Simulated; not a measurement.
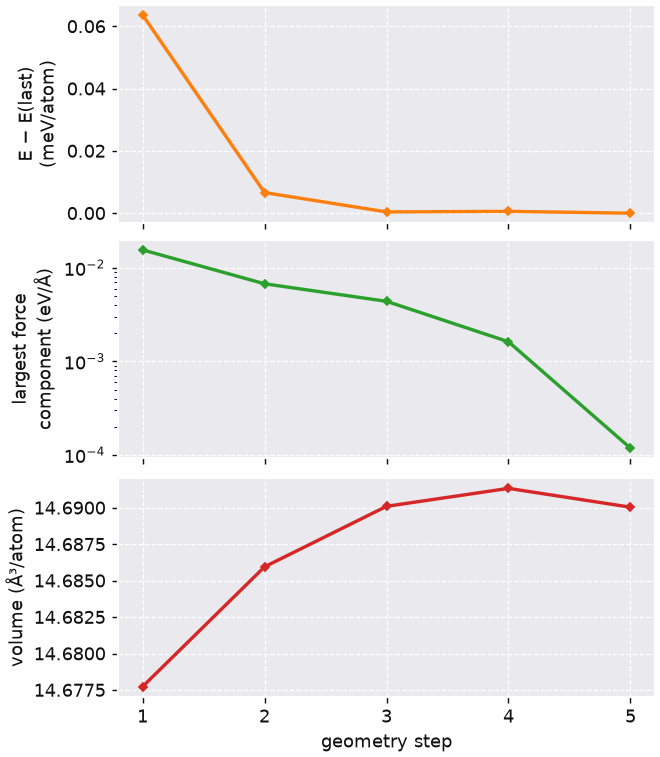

History of a geometry optimisation. Atoms and cell relax. A closing SCF on a freshly chosen basis isn't drawn.

Zr₃Cu₄Si₂ (P-62m, 9 atoms in the cell); DFT LDA, scalar-relativistic, plane waves, PAW; cutoff 420 eV, 9×9×10 k-mesh, Fermi–Dirac smearing of 0.15 eV.

How did the optimisation end?

The optimisation met its thresholds at geometry 5, counting the start as the first. The energy fell by about 0.064 meV/atom from the first step to the last. The largest force component goes from about 0.016 eV/Å at the start to 1.2 × 10⁻⁴ eV/Å at the end.

What happens to the cell?

The volume grows from 14.68 to 14.69 Å³ per atom (+0.1 %).

Timing: the LDA cell relaxation behind this (9 atoms in its input) took 81 s (wall time) on 4 threads (processor not recorded). The program was a development build.
